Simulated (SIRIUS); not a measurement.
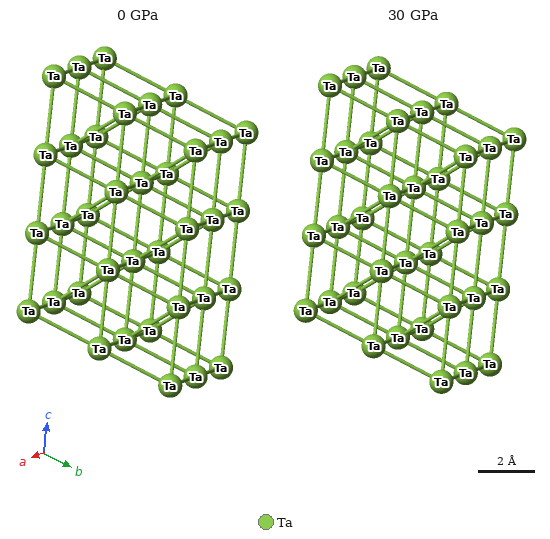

Crystalline Ta (set up in Im-3m), relaxed (cell and atoms) at several target pressures. The picture shows the first and the last member. A ball-and-stick model of the cell of the calculation, repeated 2 × 2 × 3 with one cell outlined, seen slightly off an axis.

Computed with SIRIUS 7.12.0: PBE, dojo-sr-pbe-0.4.1-standard. Settings: plane-wave cutoff 806.7 eV; k-point mesh 9 × 9 × 9; occupations fermi-dirac; smearing width 0.05 eV; optimiser BFGS; no spin polarisation.

| pressure (GPa) | volume (Å³/atom) | a (Å) |
| --- | --- | --- |
| 0 | 18.327 | 2.877 |
| 5 | ? | ? |
| 10 | 17.405 | 2.828 |
| 20 | 16.698 | 2.789 |
| 30 | 16.117 | 2.756 |

**One row is withheld. What does the calculation give there?**

Murnaghan's form V = V₀(1 + B′P/B₀)^(−1/B′), with V₀ = 18.327 Å³ from the row at zero pressure, fits the other rows with B₀ = 173 GPa and B′ = 4.50 (largest miss 0.005 Å³). At 5 GPa it gives 18.327 × (1 + 4.50 × 5/173)^(−1/4.50) = 17.836 Å³ per atom. The calculation gives 17.853 Å³/atom (a = 2.852 Å). The estimate is 0.017 Å³/atom too low. From the first member to the last: Ta–Ta 3.322 → 3.183 Å, Ta–Ta 2.877 → 2.756 Å.

The whole series:

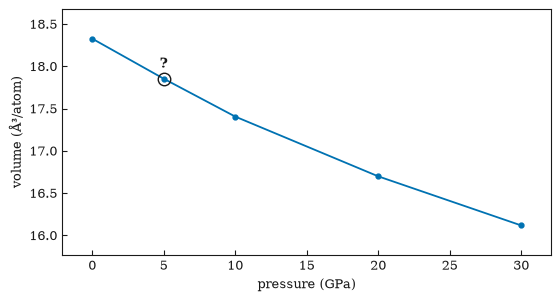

Whether another phase lies lower wasn't checked.

Run times: 5 timed runs behind this (PBE cell relaxation) took 12 to 23 s of wall time each (median 18 s), on one thread of Intel Xeon Platinum 8488C (Sapphire Rapids). The hosts were shared, so the times are rough.
